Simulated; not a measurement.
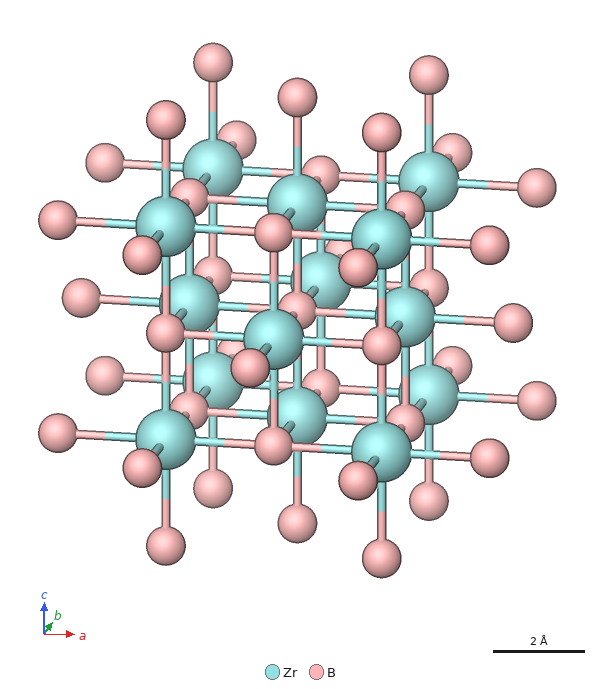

Reference structure: solid ZrB (set up in Fm-3m). Style: ball-and-stick. Shown: the conventional cell (4 times the calculation's cell), slightly off an axis. Lengths and directions refer to the drawn axes.

These are results of an electronic-structure code, DFT PBEsol, scalar-relativistic, plane waves, PAW, not measurements. Settings: plane-wave cutoff 420 eV; k-point mesh 14 × 14 × 14; occupations gaussian; smearing width 0.1 eV; no spin polarisation.

Change: All lengths are scaled by +2.0 % (volume +6.0 %), the atoms keeping their fractional coordinates. No relaxation follows.

What does the calculation give for the changed structure?

Answer. The energy rises by 25.0 meV per atom. Pressure: 0.0 GPa before, −8.8 GPa after. All forces vanish by symmetry. Near-neighbour distances before and after: B–Zr 2.431 → 2.479 Å. The space group stays Fm-3m (No. 225).

The changed structure in the same view:

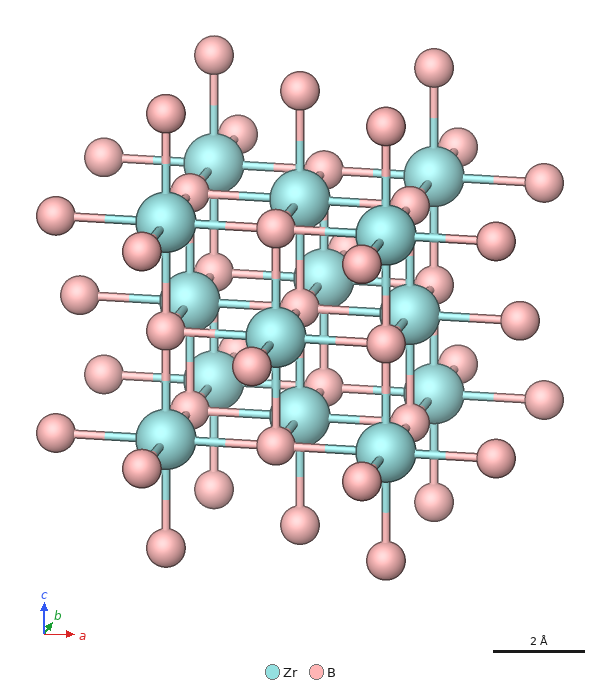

Wall time of the runs with 2 atoms in the input: PBEsol cell relaxation, 2.6 s on 4 threads of AMD EPYC 7R43 (Zen 3); PBEsol single point, 2.8 s on one thread of Arm Neoverse V1. The times give a sense of scale, and aren't a controlled comparison. The hosts were shared, and the program was a development build.
